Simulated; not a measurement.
Ba₆Ti₅AsO₁₈ (cell with a defect)

Input file:

```
crystal:
  lattice:
    - [3.9725047681, 0.0, -5.8307719367]
    - [-3.9725047681, 0.0, -5.8307719367]
    - [0.0, 8.6713336365, -2.9153859683]
  atoms:
    - { symbol: Ba, position: [0.3291957539, 0.3291957539, 0.6666666667] }
    - { symbol: Ba, position: [0.1625290873, 0.1625290873, 0.3333333333] }
    - { symbol: Ba, position: [0.9958624206, 0.9958624206, 0.0] }
    - { symbol: Ba, position: [0.8291957539, 0.8291957539, 0.6666666667] }
    - { symbol: Ba, position: [0.6625290873, 0.6625290873, 0.3333333333] }
    - { symbol: Ba, position: [0.4958624206, 0.4958624206, 1.0] }
    - { symbol: As, position: [0.8211042795, 0.3211042795, 0.6666666667], spin: 0.2 }
    - { symbol: Ti, position: [0.6544376129, 0.1544376129, 0.3333333333] }
    - { symbol: Ti, position: [0.4877709462, 0.9877709462, 1.0] }
    - { symbol: Ti, position: [0.3211042795, 0.8211042795, 0.6666666667] }
    - { symbol: Ti, position: [0.1544376129, 0.6544376129, 0.3333333333] }
    - { symbol: Ti, position: [0.9877709462, 0.4877709462, 1.0] }
    - { symbol: O, position: [0.6772870035, 0.1772870035, 0.8277415553], spin: 0.2 }
    - { symbol: O, position: [0.5106203368, 0.0106203368, 0.494408222] }
    - { symbol: O, position: [0.3439536702, 0.8439536702, 0.1610748886] }
    - { symbol: O, position: [0.1772870035, 0.6772870035, 0.8277415553] }
    - { symbol: O, position: [0.0106203368, 0.5106203368, 0.494408222] }
    - { symbol: O, position: [0.8439536702, 0.3439536702, 0.1610748886] }
    - { symbol: O, position: [0.7578244478, 0.2578244478, 0.505591778], spin: 0.2 }
    - { symbol: O, position: [0.5911577812, 0.0911577812, 0.1722584447] }
    - { symbol: O, position: [0.4244911145, 0.9244911145, 0.8389251114] }
    - { symbol: O, position: [0.2578244478, 0.7578244478, 0.505591778] }
    - { symbol: O, position: [0.0911577812, 0.5911577812, 0.1722584447] }
    - { symbol: O, position: [0.9244911145, 0.4244911145, 0.8389251114] }
    - { symbol: O, position: [0.5913051819, 0.5913051819, 0.6666666667], spin: 0.2 }
    - { symbol: O, position: [0.4246385152, 0.4246385152, 0.3333333333] }
    - { symbol: O, position: [0.2579718486, 0.2579718486, 0.0] }
    - { symbol: O, position: [0.0913051819, 0.0913051819, 0.6666666667], spin: 0.2 }
    - { symbol: O, position: [0.9246385152, 0.9246385152, 0.3333333333] }
    - { symbol: O, position: [0.7579718486, 0.7579718486, 0.0] }
  host:
    lattice:
      - [3.9725047681, 0.0, 0.0]
      - [0.0, 2.8904445455, 2.9153859683]
      - [0.0, -2.8904445455, 2.9153859683]
    atoms:
      - { symbol: Ba, position: [0.0, 0.0082751588, 0.0082751588] }
      - { symbol: Ti, position: [0.5, 0.5244581076, 0.5244581076] }
      - { symbol: O, position: [0.5, 0.9731675483, 0.4899428824] }
      - { symbol: O, position: [0.5, 0.4899428824, 0.9731675483] }
      - { symbol: O, position: [0.0, 0.4840563029, 0.4840563029] }
basis:
  ecutwfc: 420
  xc_grid: 2
kpoints:
  mp_grid: { grid: [2, 2, 2], shift: [0.5, 0.5, 0.5] }
hamiltonian:
  xc: pbe
scf:
  occupations: { method: gaussian, width: 0.02 }
  lower_state_search: "off"
output:
  forces: true
  stress: false
  eigenvalues: true
  populations: true
  charged_corrections: { defect_position: [0.82110428, 0.32110428, 0.66666667] }
  write_density: true
  write_potential: true
  elf: true
  volumetric_format: npy
magnetization:
  spin_polarized: true
relax:
  adjacent_minimum: "off"
  f_tol: 0.03
  max_steps: 40
```

Run with:

```sh
dft run input.yaml --threads 8 --pin off --max-ram 16384MiB --backend cpu --events-out ev --progress --plain --runs-dir out
```

The fields are those of the run's last geometry, not of the input's.

The program warned that a starting moment wasn't kept; spin-polarised, but the moments vanished.

These are results of DFT PBE, scalar-relativistic, plane waves, PAW, not measurements.

The density is the valence pseudo-density of a PAW calculation; it isn't the true density close to the nuclei.

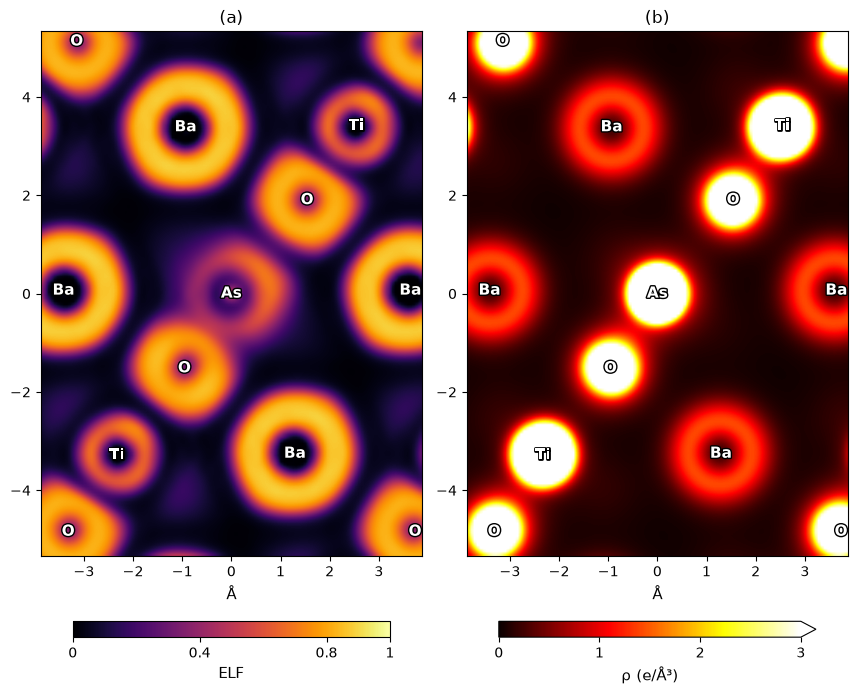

Figure 1. (a) electron localisation function; (b) valence electron density on the (101) plane of the calculation cell.

**Read the bonding off the picture.**

The section cuts through Ba, As, Ti and O sites. As–O (1.80 Å): ρ at the midpoint is about 1.1 e/Å³; the ELF peaks at about 0.75 in the valence shell of O, 0.6 Å from its nucleus, and is about 0.55 at the midpoint. Ti–O (1.81 Å): the density is about 1.1 e/Å³ at the midpoint; the ELF peaks at about 0.80 in the valence shell of O, 0.6 Å from its nucleus, and is about 0.25 at the midpoint: no shared electron pair shows on this line. Ba–O (2.79 Å): ρ at the midpoint is about 0.21 e/Å³; the ELF is about 0.15 at the midpoint: no localised pair shows between them. Ti–O (1.84 Å): ρ at the midpoint is about 0.97 e/Å³; the ELF peaks at about 0.80 in the valence shell of O, 0.6 Å from its nucleus, and is about 0.25 at the midpoint; no shared electron pair shows on this line. Between the atoms the lowest density in this plane is 0.03 e/Å³. The features right at Ba and Ti lie inside the PAW spheres, where the map follows smoothed inner orbitals and isn't to be read closely.

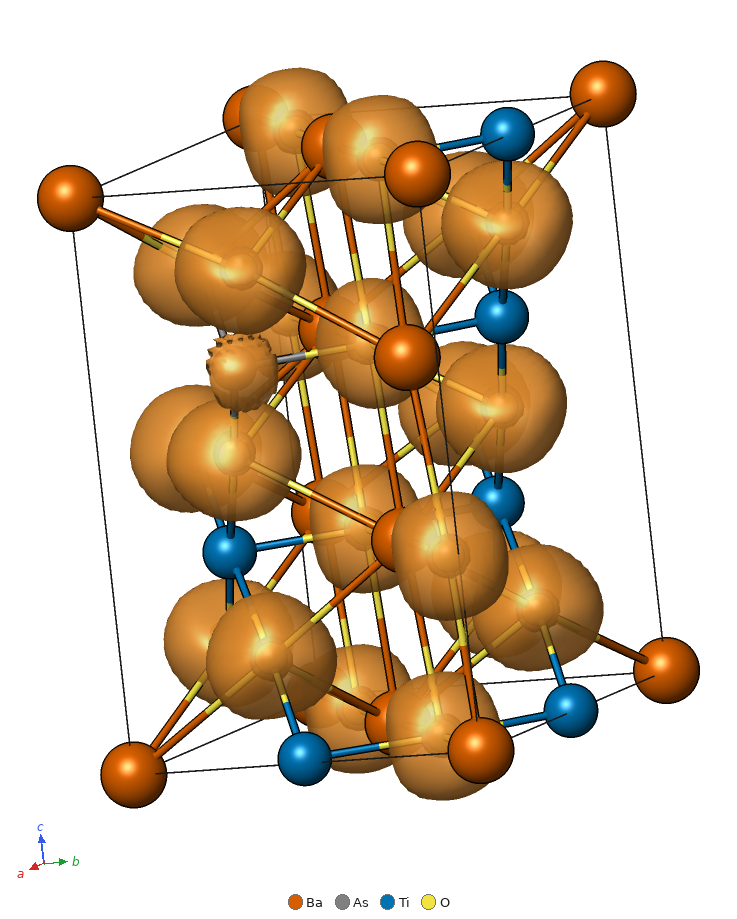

Figure 2. Isosurface of the electron localisation function at 0.65 (orange), seen slightly off an axis. Only the valence region is drawn (cores and ρ < 0.01 e/Å³ removed). Sticks mark near contacts.

**Identify the bonds, lone pairs and shells in this picture.**

The ELF exceeds this value in one region wrapped around As (its valence shell) and 18 regions wrapped around O (the valence shell of each), counted in one cell of 30 atoms. Regions shared between cells count once. Along the contacts the grid gives the following. As–O (1.79 Å): the ELF peaks at about 0.75 in the valence shell of O, 0.6 Å from its nucleus, and is about 0.60 at the midpoint.

**Does the calculation make it a metal, or give it a gap?**

It has no gap at the Fermi level at this level of theory.

Timing: the PBE relaxation behind this (30 atoms in its input) needed 1.9 min of wall time on 8 threads of Arm Neoverse V1, with a peak memory of 2 GiB. The machine was shared, and the program was a development build.
